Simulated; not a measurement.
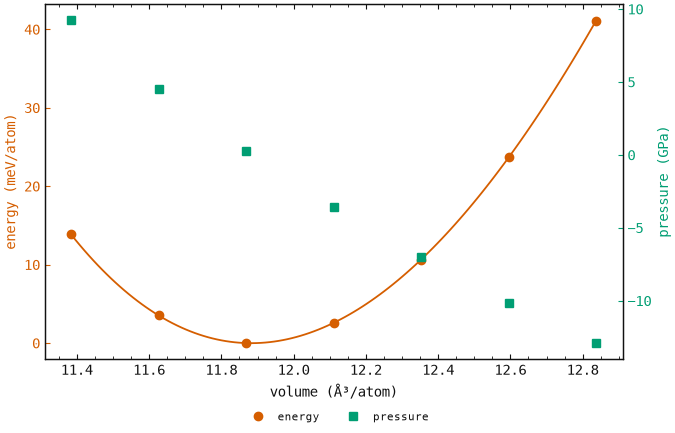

The figure shows the energy and pressure against volume for YNiC₂, space group Amm2 (No. 38).

Cell as given: a = 3.611 Å, b = 3.739 Å, c = 3.739 Å, α = 73.72°, β = 90.00°, γ = 90.00°; 4 atoms.

Computed with an electronic-structure code: plane-wave DFT, collinear spins; energies at scaled volumes of the given cell, shape and fractions fixed, counted from the fit's minimum, third-order Birch-Murnaghan fit. Level: PBEsol, collinear spin.

k mesh 7×8×8; occupations Fermi–Dirac; smearing width 0.05 eV; potentials built-in PAW; wave cutoff 420 eV; density cutoff 1680 eV.

Tabulate the plotted points.

```json
{"volume (Å³/atom)": "11.38", "energy (meV/atom)": "13.86", "pressure (GPa)": "9.23"}
{"volume (Å³/atom)": "11.63", "energy (meV/atom)": "3.53", "pressure (GPa)": "4.50"}
{"volume (Å³/atom)": "11.87", "energy (meV/atom)": "0.02", "pressure (GPa)": "0.24"}
{"volume (Å³/atom)": "12.11", "energy (meV/atom)": "2.59", "pressure (GPa)": "-3.59"}
{"volume (Å³/atom)": "12.35", "energy (meV/atom)": "10.65", "pressure (GPa)": "-7.03"}
{"volume (Å³/atom)": "12.60", "energy (meV/atom)": "23.66", "pressure (GPa)": "-10.13"}
{"volume (Å³/atom)": "12.84", "energy (meV/atom)": "41.12", "pressure (GPa)": "-12.91"}
```

Keep in mind: the atomic fractions, and in a volume scan the shape, are frozen while scaling, which makes layered, chain and framework solids too stiff.

The PBEsol equation of state behind this (4 atoms in its input) needed 2 min on 2 threads of Arm Neoverse V2. The host was shared, so the time is rough. The program was a development build.
